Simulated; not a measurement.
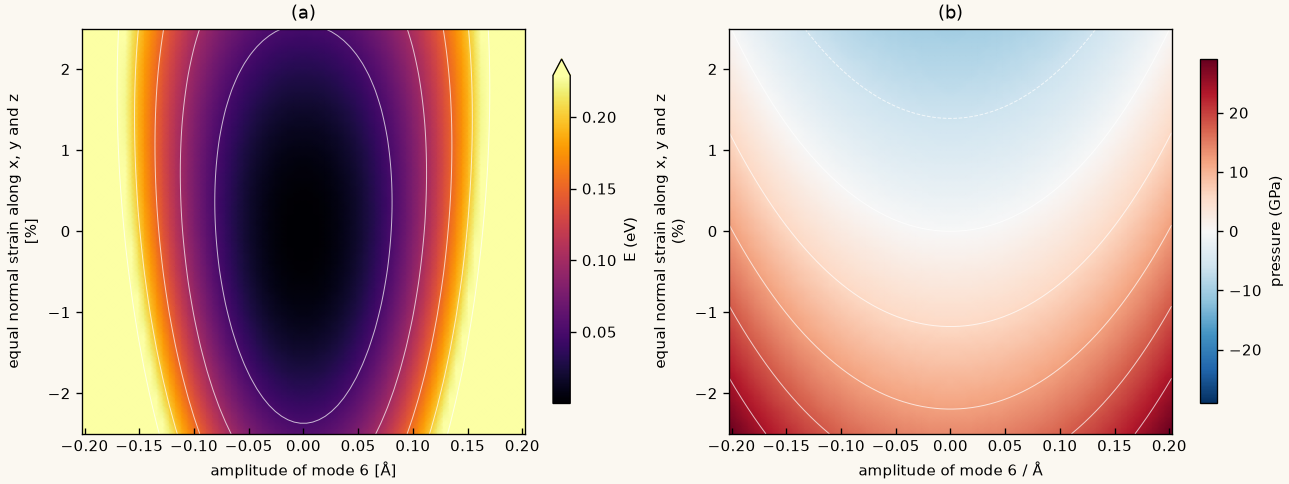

MgO (Fm-3m, No. 225; 2 atoms in the cell). 
- The energy is mapped over a normal mode and a strain (zone-centre modes of the 2-atom cell of this scan) (x, y and z along the cube axes).
- Coordinates scanned: (1) amplitude of mode 6 (388 cm⁻¹), largest displacement in the unstrained cell; (2) equal normal strain along x, y and z.
- Nothing is relaxed (the pattern is fixed in fractional coordinates).
- Grid: 11 × 7 points; 42 points were computed and 35 follow by symmetry.
- Points are written as (first, second).
- Energies are in eV per cell, from the lowest grid point.
- Theory: DFT PBEsol, scalar-relativistic, plane waves, PAW. Settings: cutoff 520 eV, k-mesh 10×10×10, gaussian smearing 0.05 eV, no spin polarisation.

Panel (a) is the energy and panel (b) the computed pressure on the same grid.

In the figure: a smooth colour map with a few white contour lines, one colour for all values above the top of the scale. Between grid points the surface is interpolated.

How does the pressure vary over the map, and what is it at the lowest grid point?

Answer. It runs from −10.0 GPa at (0.000 Å, 2.50 %) to 29.1 GPa at (−0.202 Å, −2.50 %). At the lowest grid point, (0.000 Å, 0.00 %), it is 0.0 GPa.

PAW datasets: the set soft_1.

The run behind this (2 atoms in its input) needed 3.5 min of wall time on one thread of Arm Neoverse N1. Command: `dft run input.yaml --threads 1 --pin off --max-ram 2048MiB --backend cpu --events-out ev --progress --plain --runs-dir out`. The host was shared, and the program was a development build.
